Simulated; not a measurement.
**Single-point calculation of SnSe₂**

The run: single-point calculation of SnSe₂ (Cm, 3 atoms in the cell). Method and program: DFT r2SCAN, scalar-relativistic, plane waves, PAW, no spin polarisation.

The structure derives from an entry of the Crystallography Open Database. It belongs to a series of runs on one base structure; here: all Se atoms moved -0.050 Å, as atom 2 along Cartesian [0 1 0]. Figures and captions count atoms from 1; the log counts them from 0 in places.

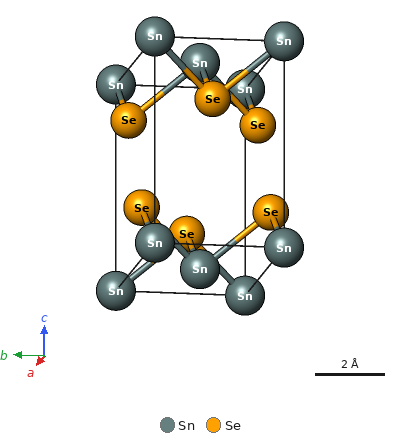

Figure 1. The structure (ball-and-stick view of the cell 2 times as large as that of the calculation, set on its symmetry axes, seen at an oblique angle). An atom can appear more than once, as a periodic image.

**Results in brief**

```csv
quantity,value
outcome,converged
space group (tolerance 0.01 Å),Cm (8)
electrons treated,46
free energy,−16996.1198 eV
Fermi energy,8.358 eV
gap on the k-point mesh,1.00 eV
pressure,3.37 GPa
largest force (length of the vector),0.493 eV/Å
hardware,"1 thread of Intel Xeon @ 2.70GHz, 189 GiB of memory available, shared host"
wall time,91 s
peak memory,0.84 GiB
```

**Input**
```yaml
crystal:
  lattice:
    - [3.8109987816, 0.0, 0.0]
    - [-1.9054993908, 3.3004217586, 0.0]
    - [0.0, 0.0, 6.137]
  atoms:
    - { symbol: Sn, position: [0.0, 0.0, 0.0] }
    - { symbol: Se, position: [0.3257585439, 0.6515170877, 0.25] }
    - { symbol: Se, position: [0.6590918772, 0.3181837544, 0.75] }
basis:
  ecutwfc: 500
kpoints:
  mp_grid: { grid: [12, 12, 6] }
hamiltonian:
  xc: r2scan
scf:
  occupations: { method: gaussian, width: 0.05 }
output:
  forces: true
  stress: true
  eigenvalues: true
  write_density: true
  write_potential: true
  elf: true
  volumetric_format: npy
```

Launch command:
```bash
dft run input.yaml --threads 1 --pin off --max-ram 2560MiB --backend cpu --events-out ev --progress --plain --runs-dir out
```

**What the program printed**
```
Engine: dft, x86_64-unknown-linux-gnu
Pseudopotentials: kind: paw
Pseudopotential: Sn, paw, valence charge 14, recommended cutoff 500 eV (meta_gga), Sn.paw
Pseudopotential: Se, paw, valence charge 16, recommended cutoff 500 eV (meta_gga), Se.paw
Functional definition: r2SCAN
  parameter k0 = 0.174
  parameter k1 = 0.065
  parameter a1 = 4.9479
  exchange = r2scan_x(k0 = k0, k1 = k1, a1 = a1)
  correlation = r2scan_c
Crystal: 3 atoms, lattice volume = 77.191 Å³
Basis set: ecut = 500 eV, 1949 PW (Γ), exchange–correlation on 120×120×180 points (64 copies of the dense FFT grid, shifted against one another)
Bands: 28, of which v1, the nominal top of the filled ones, is band 23 counted from 1 (22 counted from 0)
Symmetry: 2 space group operations
Space group: Cm (ITA 8), of the structure as read, at distance tolerance 4.3e-5 Å
k-points: 242 of 864 (time reversal used)
Non-local potential: Sn, projectors of the file, l = 0: 2, l = 1: 2, l = 2: 2, l = 3: 2
Non-local potential: Se, projectors of the file, l = 0: 2, l = 1: 2, l = 2: 3, l = 3: 1
PAW form: soft (Blöchl's): semilocal exchange-correlation on the pseudo side does not see the compensation charge
PAW frozen core: Sn, regenerated for the run's functional (the file was generated under x = pbe(κ = 0.804, μ = 0.2195149727645171), c = pbe(β = 0.06672455060314922))
PAW frozen core: Se, regenerated for the run's functional (the file was generated under x = pbe(κ = 0.804, μ = 0.2195149727645171), c = pbe(β = 0.06672455060314922))
PAW one-centre angular grid: Sn, 590 points (default); XC on 249 of its mesh's 2787 points in the sphere
PAW one-centre angular grid: Se, 590 points (default); XC on 160 Gauss nodes
Initial density: superposition of atomic densities (neutral atoms: chi_scale 0, normalization atom), corrected by the library's trained network
Initial wavefunctions: pseudopotential atomic-orbital guess
Functional: x = r2scan, c = r2scan; τ floored in thin density (d = 2e-4 eV/Å³)
SCF iter   1: F=—  HF=-16996.101344 eV  |F-HF|=—  |Δ(HF+E_count)|=         —  Δρ=6.56e-3  dr2=5.26e-2  dr2_τ=8.22e-3  ethr=1.77e-3  ⟨swp⟩=6.4  Hψ=30070  notcnv=0
preconditioner: auto → Resta (q_TF=auto, 2.503 Å⁻¹)  ε∞=2.6  [insulator: Δε(μ)=1.052 eV  Ē_g=17.029 eV  σ=0.050 eV  W_gap=1.00  n_scr=22 (ndim 8)  ℏωp=21.6 eV  f_vac=0.078  D(μ)=0.00/eV (n_scr^D=0)  ε∞_Penn≈2.6]
SCF iter   2: F=—  HF=-16996.119428 eV  |F-HF|=—  |Δ(HF+E_count)|=   1.81e-2  Δρ=3.08e-3  dr2=5.58e-3  dr2_τ=2.05e-4  ethr=1.14e-4  ⟨swp⟩=2.4  Hψ=13066  notcnv=0  defer=242
SCF iter   3: F=—  HF=-16996.119745 eV  |F-HF|=—  |Δ(HF+E_count)|=   3.17e-4  Δρ=1.16e-3  dr2=7.22e-4  dr2_τ=1.38e-5  ethr=1.21e-5  ⟨swp⟩=2.9  Hψ=11510  notcnv=0  defer=242
SCF iter   4: F=—  HF=-16996.119816 eV  |F-HF|=—  |Δ(HF+E_count)|=   7.09e-5  Δρ=2.41e-4  dr2=2.51e-5  dr2_τ=1.05e-6  ethr=1.57e-6  ⟨swp⟩=2.1  Hψ=8802  notcnv=0  defer=242
SCF iter   5: F=—  HF=-16996.119827 eV  |F-HF|=—  |Δ(HF+E_count)|=   1.08e-5  Δρ=7.33e-5  dr2=2.52e-6  dr2_τ=6.12e-8  ethr=5.46e-8  ⟨swp⟩=2.0  Hψ=11592  notcnv=0  defer=242
SCF iter   6: F=-16996.119828 eV  HF=-16996.119828 eV  |F-HF|=1.49e-8  |Δ(HF+E_count)|=   1.76e-6  Δρ=6.91e-6  dr2=3.59e-8  dr2_τ=7.26e-10  ethr=2.17e-10  ⟨swp⟩=11.9  Hψ=49657  notcnv=0
SCF 1 converged in 6 iterations: F = -16996.119828 eV  dr2 = 3.59e-8
  greatest PAW one-centre occupation: 1.000 electrons in one spin orbital (limit 2), on the Se atom at site 1 (counted from 0), in its partial waves of l = 2
```

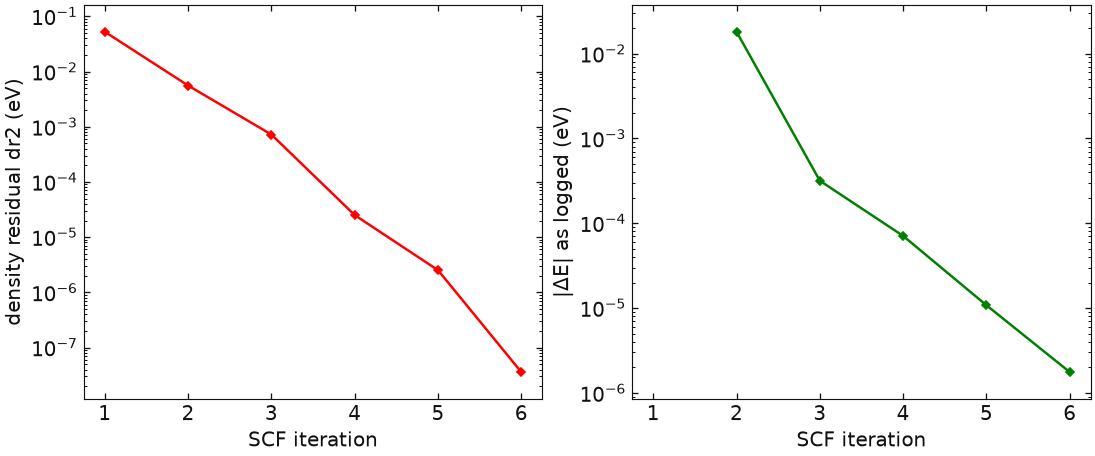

Figure 2. Convergence of the self-consistent field: density residual dr2 and size of the energy change against the SCF iteration. The residual falls at every step.

```
SCF converged after 6 iterations
Free energy (F): -16996.119828 eV
Harris-Foulkes:  -16996.119828 eV  (|F-HF|=1.49e-8)
Internal energy: -16996.119828 eV  (E = F + TS)
E sigma→0 (E₀):  -16996.119828 eV
Fermi energy:    8.357751 eV
--- Per-component energies (eV) ---
  E_band       = -895.215587
  E_kinetic    = 426.381157
  E_local      = -6088.452665  (includes V_loc(G=0)·N_el)
  E_nonlocal   = -1222.090936
  E_hartree    = 3122.879671
  E_xc         = -570.370952
  E_vxc        = -314.798866  (∫ρ·V_xc dr)
  E_paw        = -8014.961026  (= ΣΔE_a)
  E_vpaw       = 41.303728  (= ΣTr[D̂ρ^β])
  E_aug_tail   = -0.000416  (compensation charges beyond the density's cutoff)
  E_vtau       = 16.691150  (kinetic-family band-sum trace: ∫τ·v_τ [+ j·A + Jᵃ·Aᵃ] dr)
  E_ewald      = -4646.710441
  E_core_change = -2.794221  (= ΣΔE_core)
  E_smearing   = -0.000000  (= −TS)
  E_closure    = 0.000000  (closes the sum)
  Σ components = -16996.119828   (vs F -16996.119828, Δ=0.00e0)
--- Forces (eV/Å), atoms counted from 1 ---
  atom   1  Sn    -0.00000000    -0.32333013    -0.00124532
  atom   2  Se     0.00000000     0.17438608     0.46066876
  atom   3  Se    -0.00000000     0.14895124    -0.45942219
  max |Σ_I F_I| component: 7.18e-6 eV/Å
--- Stress (GPa, compression-positive) ---
        2.892163       0.000000       0.000000
        0.000000       2.956340       0.082662
        0.000000       0.082662       4.268070
  P = ⅓ Tr σ = 3.3722 GPa (33.722 kbar)
--- Band table (eV; the first three rows and the last of 242) ---
  k-point 0: bands = ["-39.7147", "-39.7144", "-39.7136", "-39.7131", "-39.6823", "-39.6820", "-39.6749", "-39.6746", "-39.6634", "-39.6631", "-14.1546", "-14.1536", "-14.1066", "-14.0943", "-14.0938", "-6.6644", "-4.8291", "1.6899", "7.0944", "7.0972", "7.4355", "7.4383", "7.8135", "9.3474", "11.2960", "12.8813", "12.8869", "16.6207"]
  k-point 1: bands = ["-39.7147", "-39.7144", "-39.7136", "-39.7131", "-39.6823", "-39.6820", "-39.6749", "-39.6746", "-39.6634", "-39.6632", "-14.1546", "-14.1536", "-14.1066", "-14.0943", "-14.0938", "-6.6248", "-4.9142", "1.8995", "7.0666", "7.0685", "7.1724", "7.4811", "7.4845", "9.8274", "11.3021", "12.8081", "12.8148", "16.7653"]
  k-point 2: bands = ["-39.7147", "-39.7144", "-39.7136", "-39.7131", "-39.6823", "-39.6820", "-39.6749", "-39.6746", "-39.6633", "-39.6632", "-14.1546", "-14.1536", "-14.1065", "-14.0943", "-14.0938", "-6.5344", "-5.0914", "2.3911", "6.2066", "7.0237", "7.0268", "7.5546", "7.5554", "10.4197", "11.2998", "12.6683", "12.6773", "16.7564"]
  k-point 241: bands = ["-39.7142", "-39.7142", "-39.7130", "-39.7128", "-39.6824", "-39.6821", "-39.6750", "-39.6748", "-39.6630", "-39.6628", "-14.1962", "-14.1544", "-14.1026", "-14.0887", "-14.0692", "-4.9281", "-4.3663", "0.6387", "3.3653", "4.0469", "4.8602", "7.1214", "7.3533", "10.4385", "12.8636", "13.7835", "14.4271", "15.7120"]
```

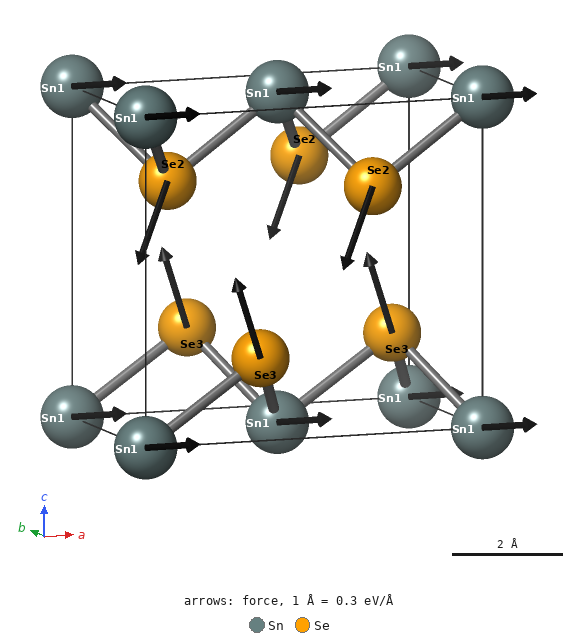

Figure 3. Forces on the atoms as black arrows (ball-and-stick view of the cell 2 times as large as that of the calculation, set on its symmetry axes, seen slightly off an axis; atoms are numbered from 1 in the order of the input). The largest act on Se2 (0.49 eV/Å); Se3 (0.48 eV/Å); Sn1 (0.32 eV/Å). The geometry is not a stationary point of this energy.

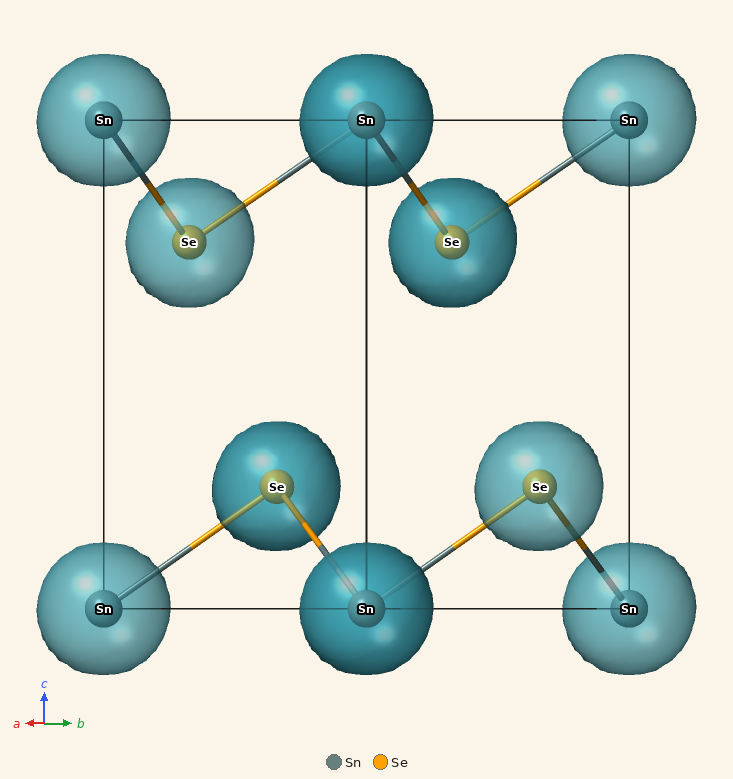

Figure 4. Isosurface of the valence pseudo-density at 1 e/Å³ (cyan), seen along [110]. Sticks mark near contacts. The outline is the cell set on symmetry axes. At this value the density breaks into separate islands; it holds about 70 % of the electrons treated as valence (semicore included). It is pinched off along the Sn–Se (2.64 Å) and Sn–Se (2.70 Å) contacts. On the grid the lowest density along these lines, outside the cores, is 0.43 e/Å³ (Sn–Se, 2.64 Å) and 0.39 e/Å³ (Sn–Se, 2.70 Å). In a PAW calculation such maps are meaningful between the atoms, not at the nuclei.

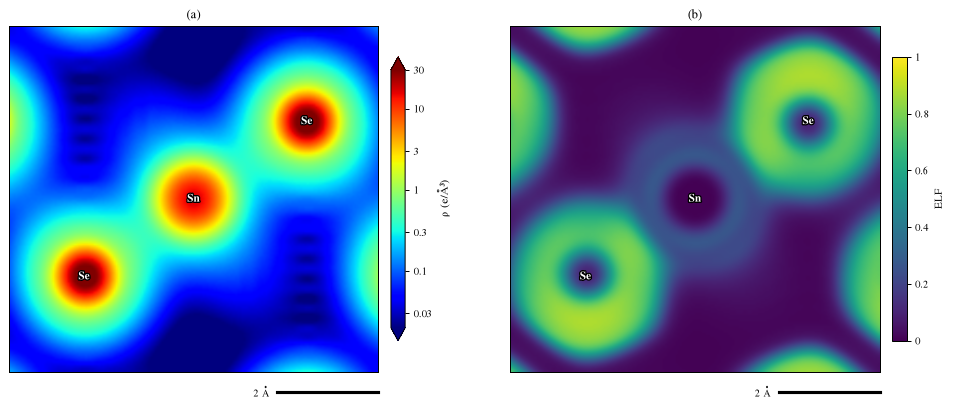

Figure 5. (a) valence electron density; (b) electron localisation function on the (010) plane of the conventional cell. Atoms in the plane: Sn and Se. Sn–Se (2.64 Å): the density is about 0.45 e/Å³ at the midpoint; the ELF is about 0.65 at the midpoint. Sn–Se (2.72 Å): ρ at the midpoint is about 0.39 e/Å³; the ELF is about 0.60 at the midpoint. Away from the nuclei the density in this plane falls to 0.009 e/Å³ at its lowest.

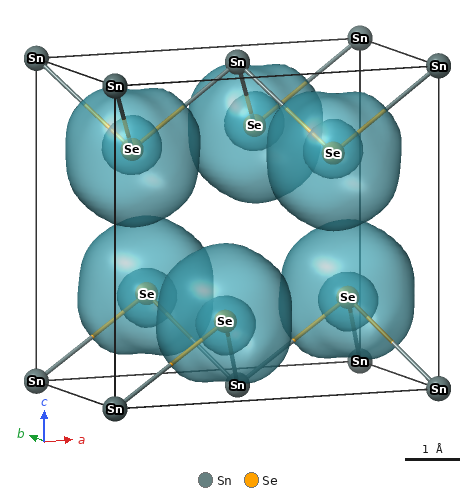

Figure 6. Isosurface of the ELF at 0.65 (cyan), seen slightly off an axis. Only the valence region is drawn (cores and ρ < 0.01 e/Å³ removed). Sticks mark near contacts. The outline is the cell set on symmetry axes. Values along some short contacts: Sn–Se (2.64 Å): the ELF is about 0.65 at the midpoint. Sn–Se (2.70 Å): the ELF is about 0.60 at the midpoint.
